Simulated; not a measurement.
The coordinates of a crystal:

```cif
data_structure
_symmetry_space_group_name_H-M 'P 1'
_symmetry_Int_Tables_number 1
_cell_length_a 6.2138
_cell_length_b 6.2138
_cell_length_c 6.2138
_cell_angle_alpha 90.000
_cell_angle_beta 90.000
_cell_angle_gamma 90.000
_cell_volume 239.93
loop_
_atom_site_label
_atom_site_type_symbol
_atom_site_fract_x
_atom_site_fract_y
_atom_site_fract_z
_atom_site_occupancy
Sb1 Sb 0.51167 0.51981 0.00736 1
Sb2 Sb 0.01167 0.51981 0.50736 1
Sb3 Sb 0.01167 0.01981 0.00736 1
Ga1 Ga 0.25000 0.75000 0.25000 1
Sb4 Sb 0.51167 0.01981 0.50736 1
Ga2 Ga 0.75000 0.75000 0.75000 1
Ga3 Ga 0.75000 0.25000 0.25000 1
Ga4 Ga 0.25000 0.25000 0.75000 1
```

> Before looking at a picture, describe the arrangement of atoms.

The structure is one of GaSb. Symmetry: P1 (translations only). It is a distorted form of a face-centred cubic structure, space group F-43m (No. 216) within 0.45 Å: zinc blende (sphalerite type). One cell contains 4 Ga, 4 Sb, 8 atoms in all. The Sb atoms are each bonded to four Ga in a distorted tetrahedral arrangement at 2.61 to 2.83 Å. Ga is coordinated by four Sb in a distorted tetrahedral arrangement at 2.61 to 2.83 Å. The bonds build a three-dimensional framework.

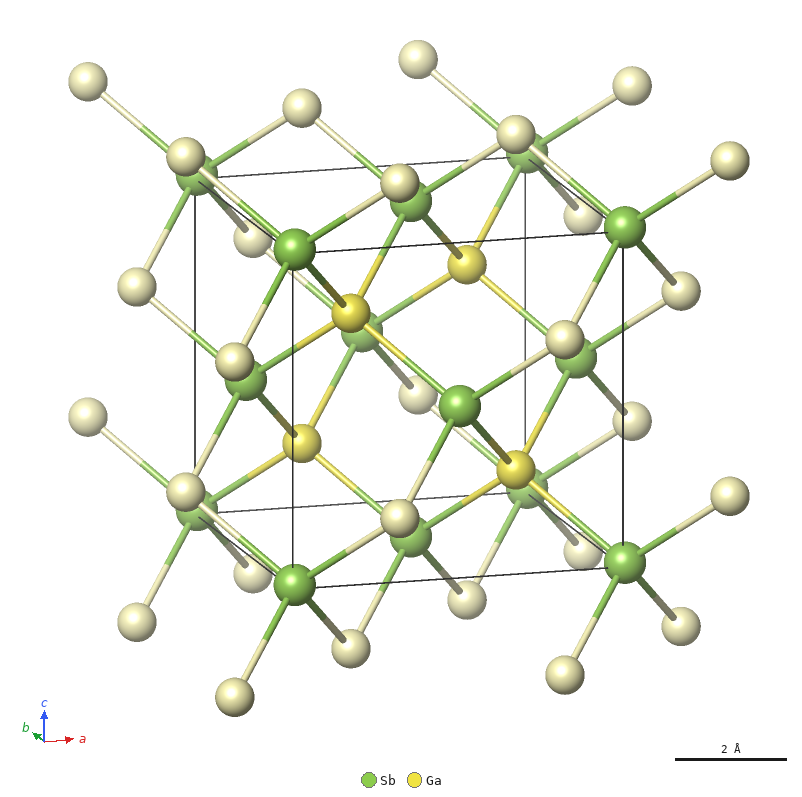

The figure gives a ball-and-stick picture of the atoms, viewed slightly off an axis. Lines trace the edges of the drawn cell (a repeat of the simulation cell). Atoms of adjacent cells appear where they bond to atoms in the box, in fainter colours. Colours: gallium yellow, antimony green.

It goes back to a structure as deposited in the Crystallography Open Database. The cell was then strained or its atoms displaced on purpose. It was run through an electronic-structure code as a DFT input.

At this level of theory the cell isn't at rest (force components up to 0.8 eV/Å), so its distances can differ from those at equilibrium, the more so the softer the solid.

The PBE single point behind this (2 atoms in its input) took 20 s of wall time on 2 threads of Intel Xeon Platinum 8488C (Sapphire Rapids), with a peak memory of 0.84 GiB. Launch command: `dft run input.yaml --threads 2 --pin off --max-ram 5120MiB --backend cpu --events-out ev --progress --plain --runs-dir out`. The host was shared, and the program was a development build.
